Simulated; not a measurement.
**Geometry relaxation of WS (part 2 of 2)**

WS (slab, 4 atoms in the cell); DFT PBEsol, scalar-relativistic, plane waves, PAW, no spin polarisation; cutoff 420 eV, 9×9×1 k-mesh, Gaussian smearing of 0.05 eV. The structure derives from a Materials Project entry. The input holds or restrains some coordinates. It belongs to a series of runs on one base structure; here: clean slab, lower half held.

Geometry of the input (Å; fractional positions):
```
3.1458  0.0000  0.0000
-1.5729  2.7243  0.0000
0.0000  0.0000  33.9534
W  0.3333  0.6667  0.2503
S  0.6667  0.3333  0.2965
S  0.6667  0.3333  0.7035
W  0.3333  0.6667  0.7497
```

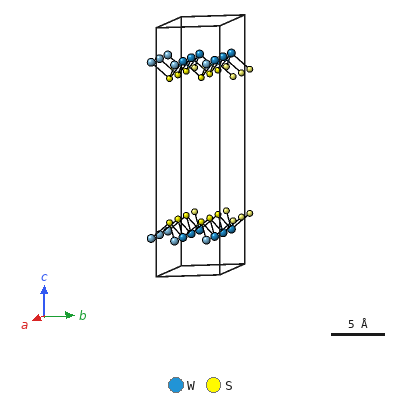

Figure 1. The geometry at step 2 of the log (ball-and-stick view of the 3 × 2 repeat of the cell, with the vacuum cut short, seen slightly off an axis; neighbours outside the cell are drawn fainter).

The program's output, continued
```
SCF iter   1: F=—  HF=-22280.913149 eV  |F-HF|=—  |Δ(HF+E_count)|=         —  Δρ=1.34e-5  dr2=8.73e-7  ethr=2.18e-9  p=0.003 e·Å  D=2.14e-3 V/Å  ΔV_dip=-0.07 eV  dr2_dipole=4.29e-8  V_vac-E_F(+/−)=4.74/4.81 eV  ⟨swp⟩=1.0  Hψ=864  notcnv=0
efield: sawtooth ramp at fractional position 0.9800 (handed on by an earlier solve), width 0.0400; the density the first Hamiltonian is built on has a dipole p = 0.003 e·Å; the dipole correction subtracts the counter field D = 2.14e-3 V/Å, which shifts the + side's vacuum level by -0.07 eV against the − side's; the planar-averaged density in the ramp window peaks in size at 1.6e-6 e/Å³
preconditioner: auto → Resta (q_TF=auto, 1.960 Å⁻¹)  ε∞=4.0  [insulator: Δε(μ)=0.291 eV  Ē_g=6.199 eV  σ=0.050 eV  W_gap=1.00  n_scr=20 (ndim 8)  ℏωp=10.7 eV  f_vac=0.663  D(μ)=0.00/eV (n_scr^D=0)  ε∞_Penn≈4.0  vacuum switching on, ρ_ref=2.8e-3 e/Å³]
SCF iter   2: F=—  HF=-22280.913161 eV  |F-HF|=—  |Δ(HF+E_count)|=   1.26e-5  Δρ=8.22e-6  dr2=3.86e-7  ethr=2.18e-9  p=0.003 e·Å  D=2.17e-3 V/Å  ΔV_dip=-0.07 eV  dr2_dipole=3.98e-8  V_vac-E_F(+/−)=4.73/4.81 eV  ⟨swp⟩=2.0  Hψ=306  notcnv=0
SCF iter   3: F=—  HF=-22280.913162 eV  |F-HF|=—  |Δ(HF+E_count)|=   3.43e-7  Δρ=5.78e-6  dr2=4.11e-7  ethr=9.65e-10  p=0.004 e·Å  D=2.27e-3 V/Å  ΔV_dip=-0.08 eV  dr2_dipole=3.10e-8  V_vac-E_F(+/−)=4.73/4.81 eV  ⟨swp⟩=2.1  Hψ=402  notcnv=0
SCF iter   4: F=-22280.913162 eV  HF=-22280.913162 eV  |F-HF|=1.11e-9  |Δ(HF+E_count)|=   3.47e-8  Δρ=1.35e-6  dr2=1.34e-8  ethr=2.50e-10  p=0.004 e·Å  D=2.26e-3 V/Å  ΔV_dip=-0.08 eV  dr2_dipole=3.46e-9  V_vac-E_F(+/−)=4.73/4.81 eV  ⟨swp⟩=4.1  Hψ=1245  notcnv=0
SCF 4 converged in 4 iterations: F = -22280.913162 eV  dr2 = 1.34e-8
relax step   4: F+E_penalty+E_count = -22280.91316169 eV  Δ(F+E_penalty+E_count) = -1.904e-7 eV  max|allowed force component| = 5.449e-3 eV/Å  Δτ_max = 0.0000 Å  (4 SCF iters, accepted)
```

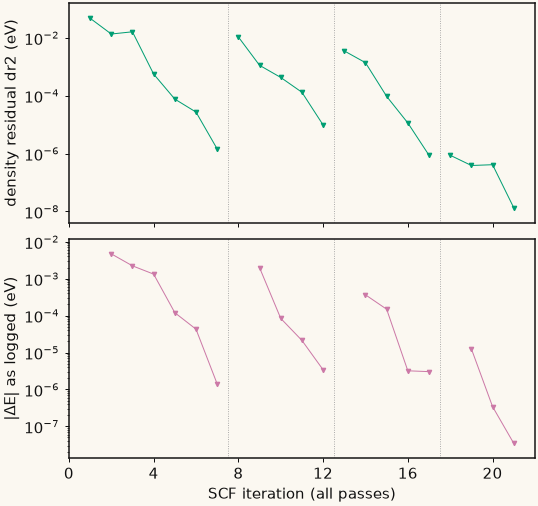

Figure 2. Convergence of the self-consistent field: density residual dr2 and size of the energy change against the SCF iteration. The dotted lines part the SCF passes of the relaxation: geometry steps, rejected trials and re-solves on a re-selected basis. The passes take 7, 5, 5 and 4 iterations.

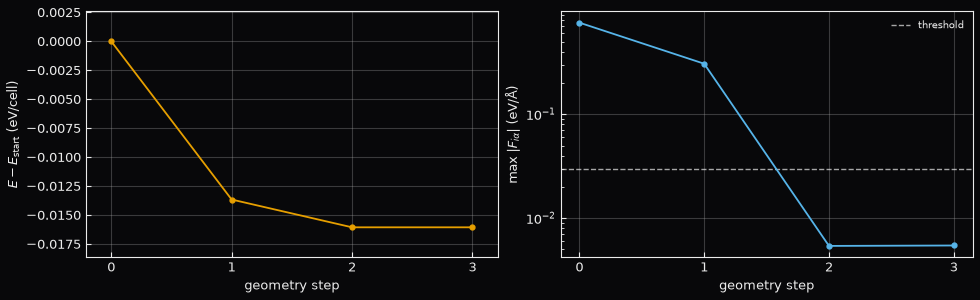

Figure 3. Progress of the restrained relaxation, step by step (the first geometry is step 0 here and step 1 in the log).

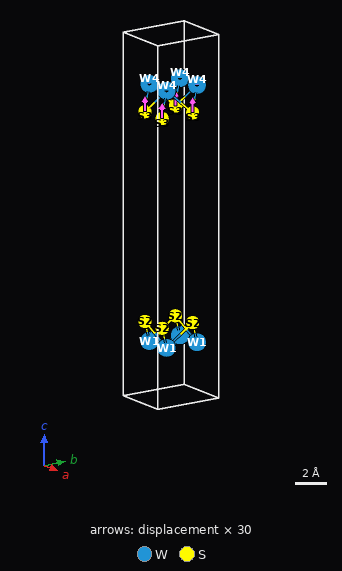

Figure 4. The starting structure with the displacements as pink arrows, magnified 30 times (ball-and-stick view of the 2 × 2 repeat of the cell, with the vacuum cut short, seen slightly off an axis). Over 3 geometry steps the energy falls by 16.1 meV per cell of the calculation. Largest force component left free by the constraints: 0.76 eV/Å at the start, 0.0054 eV/Å at the end. The largest move is that of S3, 0.038 Å. By element the largest moves are S 0.038 Å, W 0.004 Å. The cell doesn't change. Among the contacts that change: S3–W4 2.399 → 2.372 Å. (Atoms are counted from 1 in the order of the input.)

```
SCF converged after 4 iterations
Free energy (F): -22280.913162 eV
Harris-Foulkes:  -22280.913162 eV  (|F-HF|=1.11e-9)
Internal energy: -22280.913161 eV  (E = F + TS)
E sigma→0 (E₀):  -22280.913161 eV
Entropy (-TS):   -0.000001 eV (-0.000 meV/atom)
Fermi energy:    -0.475271 eV
Dipole field:    D = 0.002330 V/Å  (p = 0.003746 e·Å, saw-weighted, corrected)
Work function:   Φ+ = 4.7305 eV   Φ− = 4.8096 eV
Levels:          The Fermi level and band energies are counted from a zero that moves with the ramp; work functions are not
--- Per-component energies (eV) ---
  E_band       = -889.947815
  E_kinetic    = 1102.460854
  E_local      = -18304.091362  (includes V_loc(G=0)·N_el)
  E_nonlocal   = 64.667052
  E_hartree    = 8577.012455
  E_xc         = -715.556962
  E_vxc        = -642.643797  (∫ρ·V_xc dr)
  E_paw        = -18040.290991  (= ΣΔE_a)
  E_vpaw       = -264.360902  (= ΣTr[D̂ρ^β])
  E_aug_tail   = -0.000127  (compensation charges beyond the density's cutoff)
  E_efield     = 0.000004  (sawtooth field / dipole correction)
  E_vefield    = -0.000382  (∫n·V_field dr)
  E_ewald      = 5034.318435
  E_core_change = 0.567483  (= ΣΔE_core)
  E_smearing   = -0.000001  (= −TS)
  E_closure    = 0.000000  (closes the sum)
  Σ components = -22280.913162   (vs F -22280.913162, Δ=0.00e0)
--- Forces (eV/Å), atoms counted from 1 ---
  atom   1  W      0.00000000    -0.00000000     0.76148361
  atom   2  S     -0.00000000     0.00000000    -0.76151577
  atom   3  S      0.00000000     0.00000000    -0.00543091
  atom   4  W     -0.00000000    -0.00000000     0.00544948
  max |Σ_I F_I| component: 1.36e-5 eV/Å
--- Band table (eV; the first three rows and the last of 12) ---
  k-point 0: bands = ["-74.6610", "-74.6505", "-38.9733", "-38.9622", "-38.6613", "-38.6613", "-38.6269", "-38.6269", "-15.0723", "-14.9599", "-6.7185", "-6.6307", "-3.1729", "-3.1729", "-2.9176", "-2.9176", "-1.2866", "-1.2488", "-1.0962", "-0.9847", "-0.1249", "-0.1249", "-0.0329", "-0.0329"]
  k-point 1: bands = ["-74.6588", "-74.6483", "-38.9670", "-38.9560", "-38.7024", "-38.6711", "-38.6673", "-38.6365", "-14.9170", "-14.8044", "-6.4380", "-6.3481", "-3.8393", "-3.6091", "-3.1536", "-2.9032", "-1.2966", "-1.2351", "-1.0840", "-0.9819", "-0.1146", "-0.0444", "-0.0235", "0.0282"]
  k-point 2: bands = ["-74.6533", "-74.6428", "-38.9512", "-38.9404", "-38.8050", "-38.7684", "-38.6958", "-38.6608", "-14.4978", "-14.3827", "-5.7912", "-5.6790", "-4.9599", "-4.7843", "-3.2230", "-2.9916", "-1.6686", "-1.5775", "-1.2554", "-1.1775", "0.2316", "0.2404", "0.2679", "0.3297"]
  k-point 11: bands = ["-74.6399", "-74.6296", "-38.9139", "-38.9097", "-38.9005", "-38.8923", "-38.8741", "-38.8552", "-13.2499", "-13.1084", "-6.2802", "-6.1170", "-5.5508", "-5.4659", "-4.0705", "-4.0107", "-1.5875", "-1.4824", "-1.2530", "-1.2014", "1.1165", "1.1962", "1.4386", "1.5348"]
--- Relaxed structure (4 steps of the walk, 4 accepted, 0 SCFs on fresh bases) ---
  F+E_penalty+E_count = -22280.91316169 eV   max|allowed force component| = 5.449e-3 eV/Å
  atoms:
    - { symbol: W, position: [0.3333333333333334, 0.6666666666666669, 0.25034296190000005] }
    - { symbol: S, position: [0.6666666666666666, 0.3333333333333333, 0.29649149160000005] }
    - { symbol: S, position: [0.6666666666666666, 0.3333333333333333, 0.7046202913251067] }
    - { symbol: W, position: [0.3333333333333334, 0.6666666666666669, 0.7495337823948347] }
```

Trajectory as extended XYZ (Å, eV, eV/Å), 4 frames, from step=1 to step=4
```
4
Lattice="3.1458 0.0000 0.0000 -1.5729 2.7243 0.0000 0.0000 0.0000 33.9534" Properties=species:S:1:pos:R:3:forces:R:3 step=1 energy=-22280.89710
W     0.0000    1.8162    8.5000    0.0000   0.0000   0.7613
S     1.5729    0.9081   10.0669    0.0000   0.0000  -0.7615
S     1.5729    0.9081   23.8865    0.0000   0.0000   0.7616
W     0.0000    1.8162   25.4534    0.0000   0.0000  -0.7608
4
Lattice="3.1458 0.0000 0.0000 -1.5729 2.7243 0.0000 0.0000 0.0000 33.9534" Properties=species:S:1:pos:R:3:forces:R:3 step=2 energy=-22280.91076
W     0.0000    1.8162    8.5000    0.0000   0.0000   0.7614
S     1.5729    0.9081   10.0669    0.0000   0.0000  -0.7615
S     1.5729    0.9081   23.9196    0.0000   0.0000  -0.3030
W     0.0000    1.8162   25.4290    0.0000   0.0000   0.3064
4
Lattice="3.1458 0.0000 0.0000 -1.5729 2.7243 0.0000 0.0000 0.0000 33.9534" Properties=species:S:1:pos:R:3:forces:R:3 step=3 energy=-22280.91316
W     0.0000    1.8162    8.5000    0.0000   0.0000   0.7615
S     1.5729    0.9081   10.0669    0.0000   0.0000  -0.7615
S     1.5729    0.9081   23.9243    0.0000   0.0000  -0.0054
W     0.0000    1.8162   25.4492    0.0000   0.0000   0.0045
4
Lattice="3.1458 0.0000 0.0000 -1.5729 2.7243 0.0000 0.0000 0.0000 33.9534" Properties=species:S:1:pos:R:3:forces:R:3 step=4 energy=-22280.91316
W     0.0000    1.8162    8.5000    0.0000   0.0000   0.7615
S     1.5729    0.9081   10.0669    0.0000   0.0000  -0.7615
S     1.5729    0.9081   23.9243    0.0000   0.0000  -0.0054
W     0.0000    1.8162   25.4492    0.0000   0.0000   0.0054
```

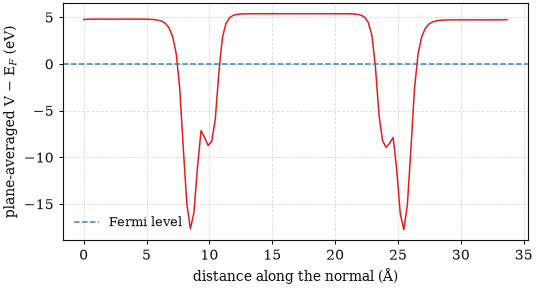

Figure 5. Plane average of the electrostatic potential energy of an electron across the cell, from the Fermi level. The vacuum level lies 4.73 eV above the Fermi level on the upper side and 4.81 eV on the lower.

Results in brief

- outcome: converged under the restraints of the input
- electrons treated: 40
- free energy: −22280.9132 eV
- vacuum level above the Fermi level, top face: 4.73 eV
- vacuum level above the Fermi level, bottom face: 4.81 eV
- Fermi energy: −0.475 eV
- gap on the k-point mesh: 0.29 eV
- final volume: 290.98 Å³
- vacuum level above the Fermi level (upper face): 4.73 eV
- largest force (length of the vector) at the end, held atoms and coordinates included: 0.762 eV/Å
- hardware: 2 threads of Arm Neoverse N1, 24 GiB of memory available, shared host
- wall time: 25 s (CPU time 48 s)
- peak memory: 0.49 GiB

Notes

Spin–orbit coupling is left out, which matters for W.
